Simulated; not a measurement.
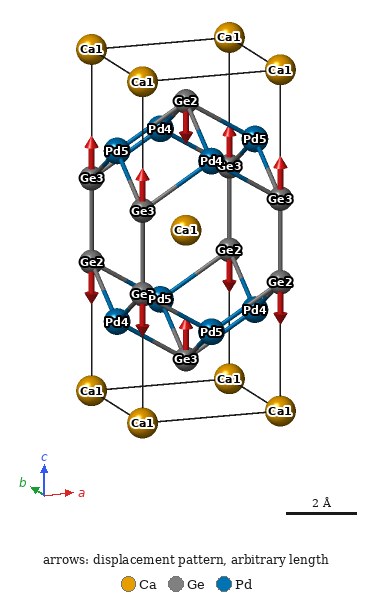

Normal modes of crystalline CaGe$_{2}$Pd$_{2}$, space group I4/mmm (No. 139), at the zone centre. The optical levels lie at 82 (×2), 114, 147 (×2), 161, 198, 217 (×2), 219 (×2), 244 cm⁻¹. One mode is drawn. The red arrows give the relative displacements of the atoms. The picture is a ball-and-stick view of the conventional cell (2 times the calculation's cell), seen slightly off an axis. Lengths and directions refer to the drawn axes. Only the shorter bonds are drawn.

Theory: DFT LDA, scalar-relativistic, plane waves, PAW. Set-up: plane-wave cutoff 420 eV; k-point mesh 12 × 12 × 12; occupations fermi dirac; smearing width 0.15 eV; no spin polarisation.

The frequencies depend somewhat on the k-mesh and the smearing.

> Which of these frequencies is the drawn mode's?

The level at 244 cm⁻¹. This is the A₁g mode, the highest optical level, Raman-active by symmetry. The Ca and Pd atoms stay at rest; all motion is along c; atoms of one kind move against one another, with no net shift of their sublattice.

Time and hardware: the LDA phonon run behind this took 4.6 min (wall time) on 2 threads of Intel Xeon 6975P-C (Granite Rapids), with a peak memory of 3.3 GiB. The host was shared, so the time is rough. The program was a development build.
